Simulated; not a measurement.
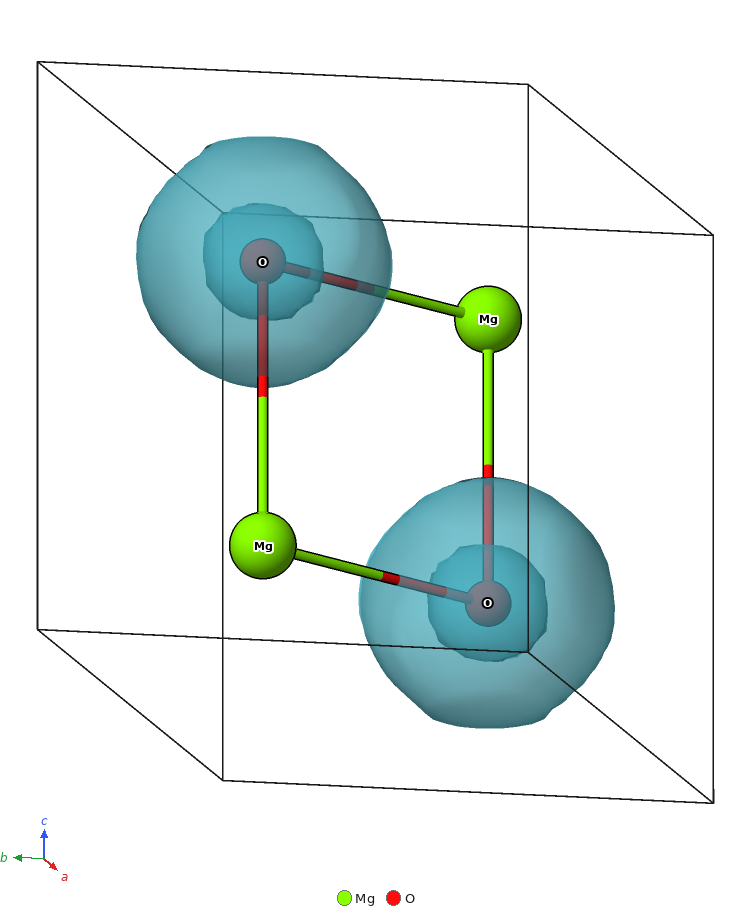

MgO. Isosurface of the electron localisation function at 0.75 (cyan), seen at an oblique angle. Only the valence region is drawn (cores and ρ < 0.01 e/Å³ removed). Sticks mark near contacts.

Space group P6₃/mmc; a structure from a database of computed crystals, not necessarily the ambient phase; changed on purpose from its base cell (strain +0.0100 x Voigt [0, 0, 1, 0, 0, 0], atoms carried along).

These are results of DFT r2SCAN, scalar-relativistic, plane waves, PAW, not measurements.

Core electrons are frozen (PAW), and the valence fields are smoothed inside the atomic spheres.

**What do the ELF domains correspond to?**

At this value the surface marks out two regions wrapped around O (the valence shell of each), counted in one cell of 4 atoms. Regions shared between cells count once.

Values along some short contacts:
Mg–O (2.01 Å): the ELF peaks at about 0.85 in the valence shell of O, 0.7 Å from its nucleus, and is about 0.35 at the midpoint: an ionic contact with no shared pair. Mg–O (2.11 Å): the ELF peaks at about 0.85 in the valence shell of O, 0.7 Å from its nucleus, and is about 0.35 at the midpoint (an ionic contact with no shared pair).

Time and hardware: the r2SCAN single point behind this (4 atoms in its input) took 4 s on one thread of Arm Neoverse V2, with a peak memory of 0.39 GiB. The command was `dft run input.yaml --threads 1 --pin off --max-ram 2560MiB --backend cpu --events-out ev --progress --plain --runs-dir out`. The host was shared, and the program was a development build.
